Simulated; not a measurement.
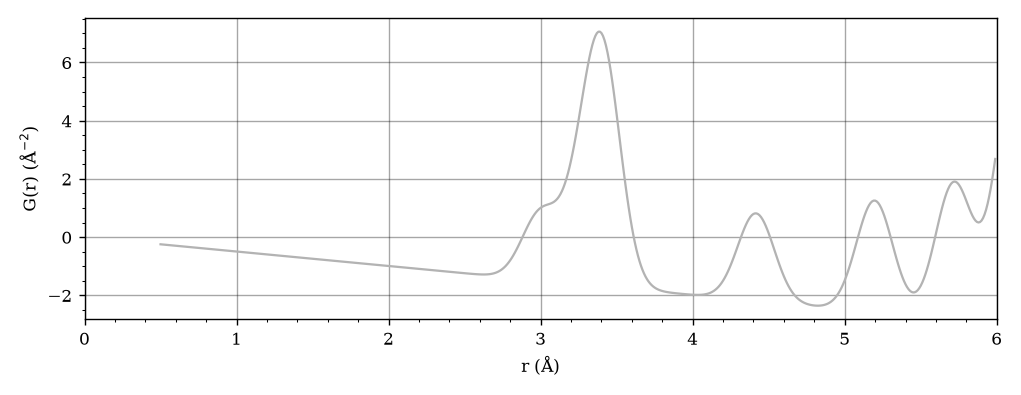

The curve is a calculated X-ray PDF: distances of the static structure, each pair weighted by the product of the atomic numbers (X-ray weights at Q = 0), broadened by Gaussians with σ = 0.12 Å. There is no Q-range truncation.

Candidate polymorphs:

A. 
```xyz
8
Lattice="3.0452 0.0000 0.0000 0.0000 5.6943 0.0000 0.0000 0.0000 10.3590" Properties=species:S:1:pos:R:3 pbc="T T T"
Sc    1.5226    2.8472    5.1795
Sc    2.2839    1.4236    2.5898
Sc    1.5226    0.0000    0.0000
Sc    2.2839    4.2707    7.7693
Sc    0.0000    2.8472    0.0000
Sc    0.7613    1.4236    7.7693
Sc    0.0000    0.0000    5.1795
Sc    0.7613    4.2707    2.5898
```

B. 
```
Sc
1.0
     3.35715    0.00000    0.00000
    -1.67857    2.90738    0.00000
     0.00000    0.00000    5.26507
Sc
2
Cartesian
  0.0000 1.9383 1.3163
  1.6786 0.9691 3.9488
```

C. 
Space group Im-3m (No. 229). a = 3.571 Å, b = 3.571 Å, c = 3.571 Å, α = 90.00°, β = 90.00°, γ = 90.00°
```
atom  site  symmetry       x       y       z
  Sc    2a      m-3m  0.0000  0.0000  0.0000
```

D. 
```cif
data_structure
_symmetry_space_group_name_H-M 'P6/mmm'
_symmetry_Int_Tables_number 191
_cell_length_a 5.1954
_cell_length_b 5.1954
_cell_length_c 3.2455
_cell_angle_alpha 90.000
_cell_angle_beta 90.000
_cell_angle_gamma 120.000
_cell_volume 75.87
loop_
_atom_site_label
_atom_site_type_symbol
_atom_site_symmetry_multiplicity
_atom_site_Wyckoff_symbol
_atom_site_fract_x
_atom_site_fract_y
_atom_site_fract_z
_atom_site_occupancy
Sc1 Sc 1 a 0.00000 0.00000 0.00000 1
Sc2 Sc 2 d 0.33333 0.66667 0.50000 1
```

Origins: A, the geometry relaxed with the program, DFT, LDA (PW92), plane waves (420 eV) with PAW, scalar-relativistic; the starting structure was generated, so it need not be a known form of this composition; B, coordinates from a relaxation with DFT, RPBE, plane waves (420 eV) with PAW, scalar-relativistic; C, the input geometry of an electronic-structure calculation (not necessarily at equilibrium); the starting structure was generated, so it need not be a known form of this composition; D, the end point of a relaxation with DFT, revPBE, plane waves (420 eV) with PAW, scalar-relativistic; the starting structure was generated, so it need not be a known form of this composition.

> From which structure was the curve computed?

Candidate D, Sc, P6/mmm (first clear peaks at 3.39 Å (Sc–Sc) and 4.42 Å (Sc–Sc)). The others: B would give first clear peaks at 3.31 Å (Sc–Sc) and 4.69 Å (Sc–Sc); C would give first clear peaks at 3.09 Å (Sc–Sc) and 3.57 Å (Sc–Sc); A would give first clear peaks at 3.09 Å (Sc–Sc) and 3.73 Å (Sc–Sc).

Run times: 4 timed runs behind this took 1.5 s to 1.8 min of wall time each, on 2 to 4 threads (processor not recorded). Among them: RPBE relaxation (2 atoms), 3.9 s on 4 threads; revPBE relaxation (3 atoms), 10 s on 2 threads. The times give a sense of scale, and aren't a controlled comparison. The program was a development build.
